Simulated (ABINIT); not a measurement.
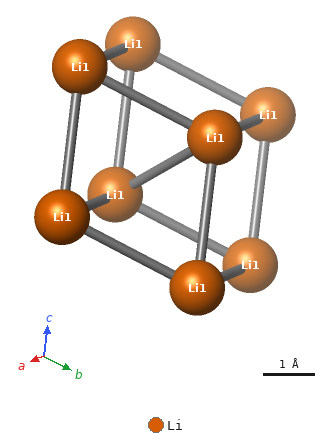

The structure (ball-and-stick view of the cell of the calculation, seen slightly off an axis; atoms are numbered from 1 in the order of the input).

**Electronic-structure run, with input and output: Li (part 1 of 3)**

Li (Im-3m, 1 atom in the cell), computed with Kohn-Sham DFT of a periodic cell, AM05, JTH PAW PBE v2.0, no spin polarisation (ABINIT 10.8.3).

The structure derives from an entry of the Crystallography Open Database.

**Output**
```
.Version 10.8.3 of ABINIT
 DATASET    1 : space group Im -3 m (#229); Bravais cI (body-center cubic)
================================================================================
 Values of the parameters that define the memory need for DATASET  1.
     intxc =       0    ionmov =       0      iscf =      17    lmnmax =       9
     lnmax =       5     mgfft =      20  mpssoang =       2    mqgrid =    3001
     natom =       1  nloc_mem =       2    nspden =       1   nspinor =       1
    nsppol =       1      nsym =      48    n1xccc =       1    ntypat =       1
    occopt =       3   xclevel =       2
       mpw =         414          nfft =        8000          nkpt =          56
 PAW method is used; the additional fine FFT grid is defined by:
   mgfftf=        30    nfftf =     27000
================================================================================
================================================================================

 DATASET    2 : space group Im -3 m (#229); Bravais cI (body-center cubic)
================================================================================
 Values of the parameters that define the memory need for DATASET  2.
     intxc =       0    ionmov =       0      iscf =      -2    lmnmax =       9
     lnmax =       5     mgfft =      20  mpssoang =       2    mqgrid =    3001
     natom =       1  nloc_mem =       2    nspden =       1   nspinor =       1
    nsppol =       1      nsym =      48    n1xccc =       1    ntypat =       1
    occopt =       3   xclevel =       2
       mpw =         420          nfft =        8000          nkpt =          35
 PAW method is used; the additional fine FFT grid is defined by:
   mgfftf=        30    nfftf =     27000
================================================================================
================================================================================

--------------------------------------------------------------------------------
------------- Echo of variables that govern the present computation ------------
--------------------------------------------------------------------------------
 -outvars: echo values of preprocessed input variables --------
            acell      1.0000000000E+00  1.0000000000E+00  1.0000000000E+00 Bohr
              amu      6.94100000E+00
             ecut      1.50000000E+01 Hartree
           enunit           1
           getden1          0
           getden2          1
             iscf1         17
             iscf2         -2
              ixc     -120135
           jdtset        1    2
           kptopt1          1
           kptopt2         -5
         kptrlatt       11    0    0      0   11    0      0    0   11
          kptrlen1     6.31746261E+01
          kptrlen2     3.00000000E+01
            natom           1
            nband1          6
            nband2         10
           nbdbuf1          0
           nbdbuf2          2
           ndtset           2
           ndivsm1          0
           ndivsm2          6
            ngfft          20      20      20
          ngfftdg          30      30      30
             nkpt1         56
             nkpt2         35
            nstep         100
             nsym          48
           ntypat           1
           occopt           3
        pawecutdg      3.00000000E+01 Hartree
         pawxcdev           0
        prtebands           0
           prteig1          0
           prteig2          1
           prtpot1          1
           prtpot2          0
         prtvclmb1          1
         prtvclmb2          0
           prtvha1          1
           prtvha2          0
           prtvol1          0
           prtvol2         -3
            prtwf           0
            rprim     -3.3158079446E+00  3.3158079446E+00  3.3158079446E+00
                       3.3158079446E+00 -3.3158079446E+00  3.3158079446E+00
                       3.3158079446E+00  3.3158079446E+00 -3.3158079446E+00
           shiftk1     0.00000000E+00  0.00000000E+00  0.00000000E+00
           shiftk2     5.00000000E-01  5.00000000E-01  5.00000000E-01
          spgroup         229
           tolvrs1     1.00000000E-09
           tolvrs2     0.00000000E+00
           tolwfr1     0.00000000E+00
           tolwfr2     1.00000000E-12
           tsmear      1.83747000E-03 Hartree
            typat      1
           useylm           1
            znucl        3.00000

================================================================================

 chkinp: Checking input parameters for consistency, jdtset=   1.

 chkinp: Checking input parameters for consistency, jdtset=   2.

================================================================================
== DATASET  1 ==================================================================

--- !DatasetInfo
iteration_state: {dtset: 1, }
dimensions: {natom: 1, nkpt: 56, mband: 6, nsppol: 1, nspinor: 1, nspden: 1, mpw: 414, }
cutoff_energies: {ecut:  15.0, pawecutdg:  30.0, }
electrons: {nelect:   3.00000000E+00, charge:   0.00000000E+00, occopt:   3.00000000E+00, tsmear:   1.83747000E-03, }
meta: {optdriver: 0, ionmov: 0, optcell: 0, iscf: 17, paral_kgb: 0, }
...

 Real(R)+Recip(G) space primitive vectors, cartesian coordinates (Bohr,Bohr^-1):
 R(1)= -3.3158079  3.3158079  3.3158079  G(1)=  0.0000000  0.1507928  0.1507928
 R(2)=  3.3158079 -3.3158079  3.3158079  G(2)=  0.1507928  0.0000000  0.1507928
 R(3)=  3.3158079  3.3158079 -3.3158079  G(3)=  0.1507928  0.1507928  0.0000000
 Unit cell volume ucvol=  1.4582369E+02 bohr^3
 Angles (23,13,12)=  1.09471221E+02  1.09471221E+02  1.09471221E+02 degrees

 Coarse grid specifications (used for wave-functions):

 getcut: wavevector=  0.0000  0.0000  0.0000  ngfft=  20  20  20
         ecut(hartree)=     15.000   => boxcut(ratio)=   2.00241

 Fine grid specifications (used for densities):

 getcut: wavevector=  0.0000  0.0000  0.0000  ngfft=  30  30  30
         ecut(hartree)=     30.000   => boxcut(ratio)=   2.11858

--- Pseudopotential description ------------------------------------------------
- pspini: atom type   1  psp file is ./Li.GGA_PBE-JTH.xml
 Pseudopotential format is: paw10
 basis_size (lnmax)=  5 (lmn_size=  9), orbitals=   0   0   0   1   1
 Spheres core radius: rc_sph= 1.60264751
 Shapefunction is BESSEL type: shapef(r,l)=aa(1,l)*jl(q(1,l)*r)+aa(2,l)*jl(q(2,l)*r)
 Radius for shape functions =  1.30023672
 Compensation charge density is not taken into account in XC energy/potential

   1.71693665E+01                                ecore*ucvol(ha*bohr**3)
--------------------------------------------------------------------------------

================================================================================

--- !BeginCycle
iteration_state: {dtset: 1, }
solver: {iscf: 17, nstep: 100, nline: 4, wfoptalg: 10, }
tolerances: {tolvrs: 1.00E-09, }
...

     iter   Etot(hartree)      deltaE(h)  residm     nres2
 ETOT  1  -7.4435688283306    -7.444E+00 2.424E-01 2.005E-01
 ETOT  2  -7.4361060029071     7.463E-03 3.745E-03 2.164E-02
 ETOT  3  -7.4357962311715     3.098E-04 6.460E-04 9.754E-03
 ETOT  4  -7.4357377341169     5.850E-05 7.630E-04 1.032E-05
 ETOT  5  -7.4357379223084    -1.882E-07 5.111E-04 2.293E-05
 ETOT  6  -7.4357376320283     2.903E-07 2.522E-04 7.749E-07
 ETOT  7  -7.4357376191874     1.284E-08 2.563E-04 8.072E-09
 ETOT  8  -7.4357376182062     9.811E-10 2.197E-04 2.985E-10

 At SCF step    8       nres2   =  2.99E-10 < tolvrs=  1.00E-09 =>converged.

 Cartesian components of stress tensor (hartree/bohr^3)
  sigma(1 1)=  2.06193907E-05  sigma(3 2)=  0.00000000E+00
  sigma(2 2)=  2.06193907E-05  sigma(3 1)=  0.00000000E+00
  sigma(3 3)=  2.06193907E-05  sigma(2 1)=  0.00000000E+00

--- !ResultsGS
iteration_state: {dtset: 1, }
comment   : Summary of ground state results
lattice_vectors:
- [ -3.3158079,   3.3158079,   3.3158079, ]
- [  3.3158079,  -3.3158079,   3.3158079, ]
- [  3.3158079,   3.3158079,  -3.3158079, ]
lattice_lengths: [   5.74315,    5.74315,    5.74315, ]
lattice_angles: [109.471, 109.471, 109.471, ] # degrees, (23, 13, 12)
lattice_volume:   1.4582369E+02
convergence: {deltae:  9.811E-10, res2:  2.985E-10, residm:  2.197E-04, diffor: null, }
etotal    :  -7.43573762E+00
entropy   :   0.00000000E+00
fermie    :  -7.51286362E-03
cartesian_stress_tensor: # hartree/bohr^3
- [  2.06193907E-05,   0.00000000E+00,   0.00000000E+00, ]
- [  0.00000000E+00,   2.06193907E-05,   0.00000000E+00, ]
- [  0.00000000E+00,   0.00000000E+00,   2.06193907E-05, ]
pressure_GPa:  -6.0664E-01
xred      :
- [  0.0000E+00,   0.0000E+00,   0.0000E+00, Li]
cartesian_forces: # hartree/bohr
- [ -0.00000000E+00,  -0.00000000E+00,  -0.00000000E+00, ]
force_length_stats: {min:   0.00000000E+00, max:   0.00000000E+00, mean:   0.00000000E+00, }
...

 Integrated electronic density in atomic spheres:
 ------------------------------------------------
 Atom  Sphere_radius  Integrated_density
    1        1.60265          2.04286725

================================================================================

 ----iterations are completed or convergence reached----

 Mean square residual over all n,k,spin=   10.806E-07; max=  21.975E-05
 reduced coordinates (array xred) for    1 atoms
       0.000000000000      0.000000000000      0.000000000000
 rms dE/dt=  0.0000E+00; max dE/dt=  0.0000E+00; dE/dt below (all hartree)
    1       0.000000000000      0.000000000000      0.000000000000

 cartesian coordinates (angstrom) at end:
    1      0.00000000000000     0.00000000000000     0.00000000000000

 cartesian forces (hartree/bohr) at end:
    1     -0.00000000000000    -0.00000000000000    -0.00000000000000
 frms,max,avg= 0.0000000E+00 0.0000000E+00   0.000E+00  0.000E+00  0.000E+00 h/b

 cartesian forces (eV/Angstrom) at end:
    1     -0.00000000000000    -0.00000000000000    -0.00000000000000
 frms,max,avg= 0.0000000E+00 0.0000000E+00   0.000E+00  0.000E+00  0.000E+00 e/A
 length scales=  1.000000000000  1.000000000000  1.000000000000 bohr
              =  0.529177210544  0.529177210544  0.529177210544 angstroms
 Fermi (or HOMO) energy (eV) =  -0.20444   Average Vxc (eV)=  -6.67284
 Eigenvalues (   eV  ) for nkpt=  56  k points:
 kpt#   1, nband=  6, wtk=  0.00075, kpt=  0.0000  0.0000  0.0000 (reduced coord)
 -46.01074   -3.69429   13.84822   13.84822   13.84822   18.41999
 prteigrs : prtvol=0 or 1, do not print more k-points.

--- !EnergyTerms
iteration_state     : {dtset: 1, }
comment             : Components of total free energy in Hartree
kinetic             :  1.50940944054129E+00
hartree             :  1.51348493763467E+00
xc                  : -5.89458095831174E-01
Ewald energy        : -2.46946608434595E+00
psp_core            :  1.17740581821717E-01
local_psp           : -3.49357389111942E+00
PAW spherical_terms : -4.02373528232971E+00
internal            : -7.43559839362857E+00
'-kT*entropy'       : -1.36909267839094E-04
total_energy        : -7.43573530289641E+00
total_energy_eV     : -2.02336665349991E+02
...

--- !EnergyTermsDC
iteration_state     : {dtset: 1, }
comment             : '"Double-counting" decomposition of free energy'
band_energy         : -3.43849350683458E+00
Ewald energy        : -2.46946608434595E+00
psp_core            :  1.17740581821717E-01
xc_dc               : -1.34318104059810E+00
PAW spherical_terms : -3.02200658981495E-01
internal            : -7.43560070893840E+00
'-kT*entropy'       : -1.36909267839094E-04
total_energy_dc     : -7.43573761820624E+00
total_energy_dc_eV  : -2.02336728352781E+02
...

 Cartesian components of stress tensor (hartree/bohr^3)
  sigma(1 1)=  2.06193907E-05  sigma(3 2)=  0.00000000E+00
  sigma(2 2)=  2.06193907E-05  sigma(3 1)=  0.00000000E+00
  sigma(3 3)=  2.06193907E-05  sigma(2 1)=  0.00000000E+00

-Cartesian components of stress tensor (GPa)         [Pressure= -6.0664E-01 GPa]
- sigma(1 1)=  6.06643420E-01  sigma(3 2)=  0.00000000E+00
- sigma(2 2)=  6.06643420E-01  sigma(3 1)=  0.00000000E+00
- sigma(3 3)=  6.06643420E-01  sigma(2 1)=  0.00000000E+00

================================================================================
== DATASET  2 ==================================================================

--- !DatasetInfo
iteration_state: {dtset: 2, }
dimensions: {natom: 1, nkpt: 35, mband: 10, nsppol: 1, nspinor: 1, nspden: 1, mpw: 420, }
cutoff_energies: {ecut:  15.0, pawecutdg:  30.0, }
electrons: {nelect:   3.00000000E+00, charge:   0.00000000E+00, occopt:   3.00000000E+00, tsmear:   1.83747000E-03, }
meta: {optdriver: 0, ionmov: 0, optcell: 0, iscf: -2, paral_kgb: 0, }
...

 mkfilename : getden/=0, take file _DEN from output of DATASET   1.

 Real(R)+Recip(G) space primitive vectors, cartesian coordinates (Bohr,Bohr^-1):
 R(1)= -3.3158079  3.3158079  3.3158079  G(1)=  0.0000000  0.1507928  0.1507928
 R(2)=  3.3158079 -3.3158079  3.3158079  G(2)=  0.1507928  0.0000000  0.1507928
 R(3)=  3.3158079  3.3158079 -3.3158079  G(3)=  0.1507928  0.1507928  0.0000000
 Unit cell volume ucvol=  1.4582369E+02 bohr^3
 Angles (23,13,12)=  1.09471221E+02  1.09471221E+02  1.09471221E+02 degrees

 Coarse grid specifications (used for wave-functions):

 getcut: wavevector=  0.0000  0.0000  0.0000  ngfft=  20  20  20
         ecut(hartree)=     15.000   => boxcut(ratio)=   2.00241

 Fine grid specifications (used for densities):

 getcut: wavevector=  0.0000  0.0000  0.0000  ngfft=  30  30  30
         ecut(hartree)=     30.000   => boxcut(ratio)=   2.11858
--------------------------------------------------------------------------------
```

The AM05 band structure behind this needed 6.4 s of wall time on one thread of Arm Neoverse V1. The command was `abinit run.abi > log 2>&1`. The host was shared with other jobs.
